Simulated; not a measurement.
# Be2B: lattice vibrations and screening, part 3 of 3

This session takes Be2B and sets out to relax the cell, tighten the relaxation for response calculations and get the zone-centre modes.

DFT PBEsol, scalar-relativistic, plane waves, PAW.

### Step 5. A stricter relaxation, with the smearing for a metal

Response functions are second derivatives at a minimum, so forces and stress are first brought close to zero on the mesh and occupations that the response runs use.

The input, input.yaml:

```yaml
crystal:
  lattice:
    - [0.0, 2.2766029753, 2.2766029753]
    - [2.2766029753, 0.0, 2.2766029753]
    - [2.2766029753, 2.2766029753, 0.0]
  atoms:
    - { symbol: Be, position: [0.25, 0.25, 0.25] }
    - { symbol: Be, position: [0.75, 0.75, 0.75] }
    - { symbol: B, position: [0.0, 0.0, 0.0] }
basis:
  ecutwfc: 420
kpoints:
  mp_grid: { grid: [16, 16, 16] }
hamiltonian:
  xc: pbesol
scf:
  occupations: { method: fermi_dirac, width: 0.15 }
output:
  forces: true
  stress: true
  eigenvalues: true
relax:
  adjacent_minimum: "off"
  f_tol: 0.001
  max_steps: 60
  cell: { stress_tol: 0.01 }
```

Started as:

```bash
$ dft run input.yaml --threads 1 --pin off --max-ram 2560MiB --backend cpu --events-out ev --progress --plain --runs-dir out
```

The log of the run:

```text
Warning: RAYON_NUM_THREADS=1 ignored (pool sized by the plan → 1); use --threads N
Engine: dft, x86_64-unknown-linux-gnu
Pseudopotentials: kind: paw
Pseudopotential: Be, paw, valence charge 2, recommended cutoff 420 eV (normal), Be.paw
Pseudopotential: B, paw, valence charge 3, recommended cutoff 420 eV (normal), B.paw
Functional definition: PBEsol
  exchange = pbesol_x
  correlation = pbesol_c
Crystal: 3 atoms, lattice volume = 23.599 Å³
Basis set: ecut = 420 eV, 459 PW (Γ), exchange–correlation on 48×48×48 points (8 copies of the dense FFT grid, shifted against one another)
Bands: 8, of which v1, the nominal top of the filled ones, is band 4 counted from 1 (3 counted from 0)
Symmetry: 48 space group operations
Space group: Fm-3m (ITA 225), of the structure as read, at distance tolerance 2.9e-5 Å
k-points: 145 of 4096
Non-local potential: Be, projectors of the file, l = 0: 2, l = 1: 2, l = 2: 1
Non-local potential: B, projectors of the file, l = 0: 2, l = 1: 2, l = 2: 1
PAW form: soft (Blöchl's): semilocal exchange-correlation on the pseudo side does not see the compensation charge
PAW frozen core: Be, regenerated for the run's functional, and the local potential with it (the file was generated under x = pbe(κ = 0.804, μ = 0.2195149727645171), c = pbe(β = 0.06672455060314922))
PAW frozen core: B, regenerated for the run's functional, and the local potential with it (the file was generated under x = pbe(κ = 0.804, μ = 0.2195149727645171), c = pbe(β = 0.06672455060314922))
PAW one-centre angular grid: Be, 110 points (default); XC on 64 Gauss nodes
PAW one-centre angular grid: B, 110 points (default); XC on 64 Gauss nodes
Initial density: superposition of atomic densities (neutral atoms: chi_scale 0, normalization atom), corrected by the library's trained network
Initial wavefunctions: pseudopotential atomic-orbital guess
Functional: x = pbesol(κ = 0.804, μ = 0.12345679012345678), c = pbesol(β = 0.046)
SCF iter   1: F=—  HF=-333.244565 eV  |F-HF|=—  |Δ(HF+E_count)|=         —  Δρ=4.58e-3  dr2=7.05e-3  ethr=1.77e-3  ⟨swp⟩=5.0  Hψ=8611  notcnv=0
preconditioner: auto → none  [metal: Δε(μ)=0.047 eV  Ē_g=12.009 eV  σ=0.150 eV  W_gap=0.08  n_scr=0 (ndim 8)  ℏωp=20.2 eV  f_vac=0.000  D(μ)=0.74/eV (n_scr^D=0)]
SCF iter   2: F=—  HF=-333.242034 eV  |F-HF|=—  |Δ(HF+E_count)|=   2.53e-3  Δρ=7.49e-4  dr2=1.49e-4  ethr=1.01e-4  ⟨swp⟩=1.0  Hψ=2321  notcnv=0
SCF iter   3: F=—  HF=-333.241959 eV  |F-HF|=—  |Δ(HF+E_count)|=   7.58e-5  Δρ=2.78e-4  dr2=1.73e-5  ethr=2.12e-6  ⟨swp⟩=1.3  Hψ=1259  notcnv=0
SCF iter   4: F=—  HF=-333.241949 eV  |F-HF|=—  |Δ(HF+E_count)|=   9.49e-6  Δρ=1.55e-5  dr2=2.33e-8  ethr=2.47e-7  ⟨swp⟩=2.0  Hψ=1640  notcnv=0
iter 5 did not close the SCF: its close was put off for the readings that it lacked (scf_convergence_deferred on its scf_iter line)
SCF iter   5: F=-333.241949 eV  HF=-333.241949 eV  |F-HF|=1.32e-11  |Δ(HF+E_count)|=   8.21e-9  Δρ=9.00e-7  dr2=1.58e-10  ethr=3.33e-10  ⟨swp⟩=1.2  Hψ=1189  notcnv=0
SCF iter   6: F=-333.241949 eV  HF=-333.241949 eV  |F-HF|=1.42e-12  |Δ(HF+E_count)|=  3.11e-11  Δρ=1.64e-7  dr2=2.25e-12  ethr=2.25e-12  ⟨swp⟩=1.0  Hψ=3445  notcnv=0
SCF 1 converged in 6 iterations: F = -333.241949 eV  dr2 = 2.25e-12
relax step   1: F+E_penalty+E_count = -333.24194905 eV  Δ(F+E_penalty+E_count) = +0.000e0 eV  max|allowed force component| = 1.407e-17 eV/Å  Δτ_max = 0.0000 Å  P = +0.124 GPa  Ω = 23.599 Å³  (6 SCF iters, dr2 threshold 1.00e-7 eV, accepted)
Crystal: 3 atoms, lattice volume = 23.609 Å³
Initial density: handed on by an earlier stage of this run
Initial wavefunctions: those handed on with the density
iter 1 solved again at ethr=5.97e-9 eV; its pass at ethr=3.10e-3 eV (dr2=4.18e-7 eV) is discarded
SCF iter   1: F=—  HF=-333.241945 eV  |F-HF|=—  |Δ(HF+E_count)|=         —  Δρ=3.53e-5  dr2=4.16e-7  ethr=5.97e-9  ⟨swp⟩=1.0  Hψ=8790  notcnv=0
preconditioner: auto → none  [metal: Δε(μ)=0.050 eV  Ē_g=12.015 eV  σ=0.150 eV  W_gap=0.08  n_scr=0 (ndim 8)  ℏωp=20.2 eV  f_vac=0.000  D(μ)=0.74/eV (n_scr^D=0)]
SCF iter   2: F=-333.241949 eV  HF=-333.241949 eV  |F-HF|=6.39e-9  |Δ(HF+E_count)|=   3.44e-6  Δρ=1.02e-5  dr2=2.65e-8  ethr=5.52e-10  ⟨swp⟩=2.4  Hψ=3974  notcnv=0
SCF 2 converged in 2 iterations: F = -333.241949 eV  dr2 = 2.65e-8
relax step   2: F+E_penalty+E_count = -333.24194868 eV  Δ(F+E_penalty+E_count) = +3.658e-7 eV  max|allowed force component| = 1.234e-16 eV/Å  Δτ_max = 0.0000 Å  P = +0.060 GPa  Ω = 23.609 Å³  energy of the carried Pulay correction = -6.227e-6 eV  (2 SCF iters, dr2 threshold 3.86e-8 eV, accepted)
Crystal: 3 atoms, lattice volume = 23.619 Å³
iter 1 solved again at ethr=7.66e-9 eV; its pass at ethr=3.10e-3 eV (dr2=5.36e-7 eV) is discarded
SCF iter   1: F=—  HF=-333.241941 eV  |F-HF|=—  |Δ(HF+E_count)|=         —  Δρ=4.08e-5  dr2=5.34e-7  ethr=7.66e-9  ⟨swp⟩=1.0  Hψ=8790  notcnv=0
preconditioner: auto → none  [metal: Δε(μ)=0.050 eV  Ē_g=12.012 eV  σ=0.150 eV  W_gap=0.08  n_scr=0 (ndim 8)  ℏωp=20.2 eV  f_vac=0.000  D(μ)=0.74/eV (n_scr^D=0)]
SCF iter   2: F=—  HF=-333.241945 eV  |F-HF|=—  |Δ(HF+E_count)|=   3.51e-6  Δρ=1.45e-5  dr2=5.18e-8  ethr=7.62e-9  ⟨swp⟩=2.0  Hψ=1587  notcnv=0
SCF iter   3: F=-333.241945 eV  HF=-333.241945 eV  |F-HF|=5.45e-10  |Δ(HF+E_count)|=   9.45e-9  Δρ=3.66e-6  dr2=3.24e-9  ethr=1.30e-10  ⟨swp⟩=4.0  Hψ=3168  notcnv=0
SCF 3 converged in 3 iterations: F = -333.241945 eV  dr2 = 3.24e-9
relax step   3: F+E_penalty+E_count = -333.24194460 eV  Δ(F+E_penalty+E_count) = +4.084e-6 eV  max|allowed force component| = 8.172e-17 eV/Å  Δτ_max = 0.0000 Å  P = -0.000 GPa  Ω = 23.619 Å³  energy of the carried Pulay correction = -1.210e-5 eV  (3 SCF iters, dr2 threshold 9.10e-9 eV, accepted)
Initial wavefunctions: pseudopotential atomic-orbital guess (no wavefunctions were taken with the density)
iter 1 solved again at ethr=4.07e-9 eV; its pass at ethr=3.10e-3 eV (dr2=2.85e-7 eV) is discarded
SCF iter   1: F=—  HF=-333.241956 eV  |F-HF|=—  |Δ(HF+E_count)|=         —  Δρ=4.49e-6  dr2=3.69e-9  ethr=4.07e-9  ⟨swp⟩=3.2  Hψ=12237  notcnv=0
SCF iter   2: F=—  HF=-333.241959 eV  |F-HF|=—  |Δ(HF+E_count)|=   3.66e-6  Δρ=1.94e-6  dr2=6.25e-10  ethr=5.27e-11  ⟨swp⟩=2.1  Hψ=1649  notcnv=0
SCF iter   3: F=—  HF=-333.241959 eV  |F-HF|=—  |Δ(HF+E_count)|=  4.85e-11  Δρ=3.16e-7  dr2=2.09e-11  ethr=8.93e-12  ⟨swp⟩=1.2  Hψ=1241  notcnv=0
SCF iter   4: F=-333.241959 eV  HF=-333.241959 eV  |F-HF|=2.27e-13  |Δ(HF+E_count)|=  3.75e-12  Δρ=8.33e-8  dr2=8.87e-13  ethr=1.00e-12  ⟨swp⟩=3.9  Hψ=4345  notcnv=0
SCF 4 converged in 4 iterations: F = -333.241959 eV  dr2 = 8.87e-13
relax step   4: F+E_penalty+E_count = -333.24195925 eV  Δ(F+E_penalty+E_count) = -1.465e-5 eV  max|allowed force component| = 6.785e-17 eV/Å  Δτ_max = 0.0000 Å  P = +0.000 GPa  Ω = 23.619 Å³  stress off target by 3.47e-4 GPa  SCF on the basis re-selected at this cell (its energy is not comparable with the rows above)  (4 SCF iters)
basis re-selected at this cell: Δ(F+E_penalty+E_count) = -1.465e-5 eV, ΔP = +0.001 GPa vs the last step (what re-selecting the basis moved, of the pressure what is left beyond the Pulay correction that the steps carried, after the strain that the cell walked since its last selection, with what the two solves' SCF thresholds leave and, on support functions, any second-order correction that the steps lacked; it is no measure of the basis error at this ecutwfc). This SCF's stress stands 3.47e-4 GPa from its target on what of the cell is left free (relax.cell.stress_tol is 1.00e-2 GPa) and its largest allowed force component is 6.78e-17 eV/Å (relax.f_tol is 1.00e-3 eV/Å): within both
SCF converged after 4 iterations
Free energy (F): -333.241959 eV
Harris-Foulkes:  -333.241959 eV  (|F-HF|=2.27e-13)
Internal energy: -333.187004 eV  (E = F + TS)
E sigma→0 (E₀):  -333.214482 eV
Entropy (-TS):   -0.054955 eV (-18.318 meV/atom)
Fermi energy:    6.928587 eV
--- Per-component energies (eV) ---
  E_band       = 17.715761
  E_kinetic    = 90.060567
  E_local      = -23.235585  (includes V_loc(G=0)·N_el)
  E_nonlocal   = 21.118462
  E_hartree    = 7.452957
  E_xc         = -71.166025
  E_vxc        = -79.613463  (∫ρ·V_xc dr)
  E_paw        = -190.031030  (= ΣΔE_a)
  E_vpaw       = -5.520133  (= ΣTr[D̂ρ^β])
  E_aug_tail   = -0.000003  (compensation charges beyond the density's cutoff)
  E_ewald      = -167.420122
  E_core_change = 0.033774  (= ΣΔE_core)
  E_smearing   = -0.054955  (= −TS)
  E_closure    = 0.000000  (closes the sum)
  Σ components = -333.241959   (vs F -333.241959, Δ=0.00e0)
--- Forces (eV/Å), atoms counted from 1 ---
  atom   1  Be     0.00000000     0.00000000     0.00000000
  atom   2  Be    -0.00000000    -0.00000000    -0.00000000
  atom   3  B      0.00000000    -0.00000000    -0.00000000
  max |Σ_I F_I| component: 1.85e-17 eV/Å
--- Stress (GPa, compression-positive) ---
        0.000347       0.000000       0.000000
        0.000000       0.000347       0.000000
        0.000000       0.000000       0.000347
  P = ⅓ Tr σ = 0.0003 GPa (0.003 kbar)
--- Band table (eV; the first three rows and the last of 145) ---
  k-point 0: bands = ["-4.4634", "9.7575", "9.7575", "9.7575", "11.4441", "11.4441", "11.4441", "17.8752"]
  k-point 1: bands = ["-4.4014", "8.8927", "9.5042", "9.5042", "11.7470", "11.7470", "12.1806", "17.8107"]
  k-point 2: bands = ["-4.2158", "7.4739", "9.0291", "9.0291", "12.3263", "12.3263", "13.2212", "17.7089"]
  k-point 144: bands = ["0.3752", "2.7517", "3.0268", "3.0268", "14.5070", "16.1793", "16.1793", "17.0006"]
--- Relaxed structure (3 steps of the walk, 3 accepted, 1 SCFs on fresh bases) ---
  F+E_penalty+E_count = -333.24195925 eV   max|allowed force component| = 6.785e-17 eV/Å   (the final SCF, on the basis selected at the relaxed cell)
  cell:  # Å, volume = 23.6187 Å³
    - [-3.1846075205597454e-36, 2.2772396980732403, 2.2772396980732403]
    - [2.2772396980732403, 3.590644979431111e-34, 2.2772396980732403]
    - [2.2772396980732403, 2.2772396980732403, 5.628793792589347e-34]
  atoms:
    - { symbol: Be, position: [0.25, 0.25, 0.25] }
    - { symbol: Be, position: [0.7500000000000001, 0.7500000000000001, 0.7500000000000001] }
    - { symbol: B, position: [-5.096360933137198e-35, -3.054879176059185e-35, 1.5803124968460014e-34] }
```

Wall time 4.1 s (1 thread of Intel Xeon 6975P-C (Granite Rapids), shared host); peak memory 0.38 GiB.

Relaxation path:

```csv
step,E - E(step 1) (eV/cell),largest force component (eV/Å),pressure (GPa),volume (Å³)
1,0.0000,0.0000,0.12,23.60
2,0.0000,0.0000,0.06,23.61
3,0.0000,0.0000,0.00,23.62
4,0.0000,0.0000,0.00,23.62
```

Step 1 is the start. Step 4 repeats the geometry before it on a plane-wave basis chosen anew for that cell, so its energy need not be comparable with the rows above.

Lengths and angles in the start's conventional setting:

|  | before | after | change |
| --- | --- | --- | --- |
| a (Å) | 4.553 | 4.554 | 0.0 % |
| b (Å) | 4.553 | 4.554 | 0.0 % |
| c (Å) | 4.553 | 4.554 | 0.0 % |
| volume (Å³/atom) | 7.87 | 7.87 | +0.1 % |
| shortest distance (Å) | 1.972 | 1.972 | 0.0 % |
| space group (0.01 Å) | Fm-3m | Fm-3m | same |

The run keeps the 48 symmetry operations of the start, so it could not have lowered the symmetry.

### Step 6. Zone-centre modes

The input, input.yaml:

```yaml
crystal:
  lattice:
    - [0.0, 2.2772396981, 2.2772396981]
    - [2.2772396981, 0.0, 2.2772396981]
    - [2.2772396981, 2.2772396981, 0.0]
  atoms:
    - { symbol: Be, position: [0.25, 0.25, 0.25] }
    - { symbol: Be, position: [0.75, 0.75, 0.75] }
    - { symbol: B, position: [0.0, 0.0, 0.0] }
basis:
  ecutwfc: 420
kpoints:
  mp_grid: { grid: [16, 16, 16] }
hamiltonian:
  xc: pbesol
scf:
  occupations: { method: fermi_dirac, width: 0.15 }
output:
  eigenvalues: true
phonons:
  method: dfpt
  eigenvectors: true
```

Started as:

```bash
$ dft run input.yaml --threads 1 --pin off --max-ram 2560MiB --backend cpu --events-out ev --progress --plain --runs-dir out
```

The log of the run, cut to the lines that bear on the results:

```text
Warning: RAYON_NUM_THREADS=1 ignored (pool sized by the plan → 1); use --threads N
zone centre: on kpoints.mp_grid the ground state, and the responses unless they are solved on pairs of k-points, stand on 349 of the mesh's 4096 k-points, reduced under 8 symmetry operations, with k and −k counted as one. Each operation leaves every solved displacement unchanged or reverses it
[...]
Pseudopotentials: kind: paw
[...]
  k mesh reduced under 8 symmetry operations, with k and −k counted as one. Each operation leaves every solved displacement unchanged or reverses it
  ASR residual: 1.145e-4 → 0.000e0 eV/Å²; symmetrization residual: 1.036e-7 eV/Å²
  ASR residual per site (eV/Å²): 6.27e-6 6.27e-6 1.15e-4
  Γ frequencies (cm⁻¹): 0.00 0.00 0.00 504.29 504.29 504.29 701.92 701.92 701.92
  non-analytic LO–TO correction: not included (Born effective charges unavailable; polar crystals: no LO–TO splitting at Γ)
```

Wall time 8.7 s (1 thread of Intel Xeon 6975P-C (Granite Rapids), shared host); peak memory 0.54 GiB.

The optical modes at Γ, the three translations left out (i: imaginary):

| cm⁻¹ | THz | modes |
| --- | --- | --- |
| 504 | 15.12 | 3 |
| 702 | 21.04 | 3 |

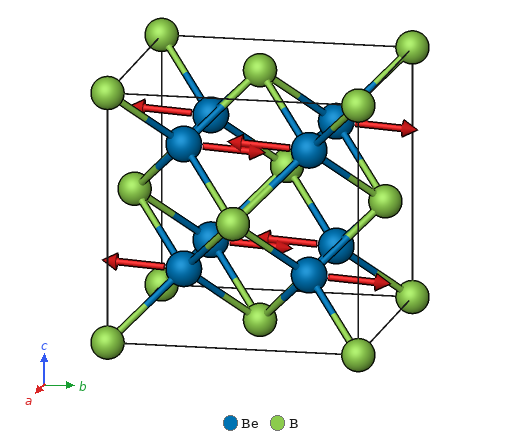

Displacements in the lowest optical mode (504 cm⁻¹), as red arrows in proportion to each atom's move. It is one member of a degenerate level, so its direction within the level is arbitrary.

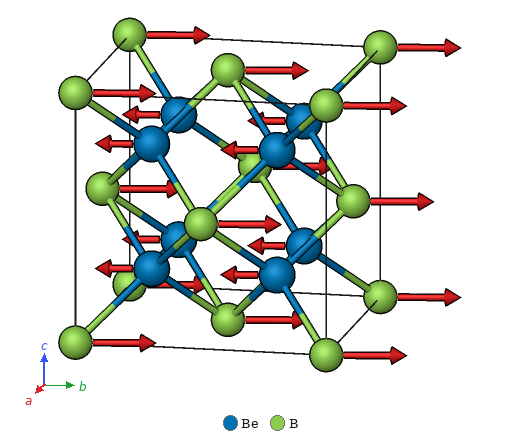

Displacements in the highest mode (702 cm⁻¹), as red arrows in proportion to each atom's move. It is one member of a degenerate level, so its direction within the level is arbitrary.

### Step 7. Outcome

What follows sums up all 3 parts. Changes of volume or cell count from the first structure of part 1.

```
                                                               quantity                                                                      value
                                            relaxed cell (conventional)  a = 4.554 Å, b = 4.554 Å, c = 4.554 Å, α = 90.00°, β = 90.00°, γ = 90.00°
                                                   space group (0.01 Å)                                                            Fm-3m (No. 225)
                                                                 volume                                                               7.87 Å³/atom
formation energy (elements from runs with the same settings, not shown)                                                              +0.05 eV/atom
                                                     optical modes at Γ                                                            504 to 702 cm⁻¹
```

What this shows: Relaxation lowered the volume by 7.2 %. A change this large, from a start under high stress, points beyond the functional: the entry may be disordered, lack atoms or hold sites in another order than in this ordered cell, or the electronic state differs. All optical modes at Γ are real, so no distortion that keeps the cell lowers the energy to second order; that says nothing of other wave vectors. In a metal such response values depend on mesh and smearing, which were not converged here.
